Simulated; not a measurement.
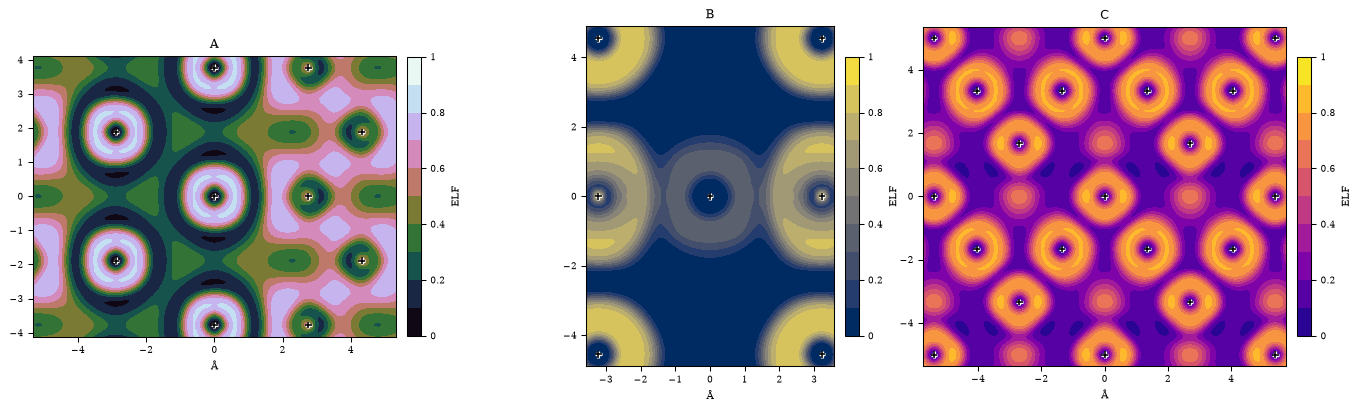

The ELF of 3 systems, each on a plane through atoms (crosses mark nuclei in the plane).

Level of theory: DFT PBE, scalar-relativistic, plane waves, PAW.

System 1: CsSnI$_{3}$, the (101̄) plane of the conventional cell. Space group Pm-3m.

```
CELL_PARAMETERS angstrom
6.43864 0.00000 0.00000
0.00000 6.43864 0.00000
0.00000 0.00000 6.43864
ATOMIC_POSITIONS crystal
Cs 0.00000 0.00000 0.00000
Sn 0.50000 0.50000 0.50000
I 0.00000 0.50000 0.50000
I 0.50000 0.00000 0.50000
I 0.50000 0.50000 0.00000
```

System 2: NbN, the (110) plane of the conventional cell. Space group P6₃/mmc; changed on purpose from its base cell (volume × 0.91, shape and atoms relaxed); computed pressure about 37 GPa in this cell.

System 3: ZrSi, the (100) plane of the conventional cell. Space group Cmcm.

```
Zr Si
1.0
     3.77154    0.00000    0.00000
     0.00000    9.96147    0.00000
     0.00000    0.00000    3.77009
Zr Si
4 4
Cartesian
  0.0000 6.4264 0.9425
  1.8858 1.4457 0.9425
  0.0000 3.5350 2.8276
  1.8858 8.5158 2.8276
  0.0000 9.1786 0.9425
  1.8858 4.1979 0.9425
  0.0000 0.7829 2.8276
  1.8858 5.7636 2.8276
```

> Match each panel to its system.

Panel A is system 3, ZrSi: the plane holds Zr and Si. Si–Si (2.45 Å): the ELF peaks at about 0.75 between the atoms. Panel B is system 1, CsSnI$_{3}$: the plane holds Cs, Sn and I. Sn–I (3.22 Å): the ELF peaks at about 0.70 in the valence shell of I, 1.2 Å from its nucleus, and drops to about 0.30 between the two atoms. Panel C is system 2, NbN: the plane holds Nb and N. Nb–N (2.15 Å): the ELF peaks at about 0.80 in the valence shell of N, 0.6 Å from its nucleus, and drops to about 0.20 between the two atoms: no localised pair shows between them.

Timing: 3 timed runs behind this (inputs of 4 to 5 atoms) needed 17 s to 2 min of wall time each, on one thread of Arm Neoverse V2 or Intel Xeon Platinum 8488C (Sapphire Rapids). Among them: PBE fixed-volume relaxation, 17 s; PBE cell relaxation, 2 min. Launch command: `dft run input.yaml --threads 1 --pin off --max-ram 2560MiB --backend cpu --events-out ev --progress --plain --runs-dir out`. Each time covers all that its run computed. The hosts were shared with other jobs. The program was a development build.
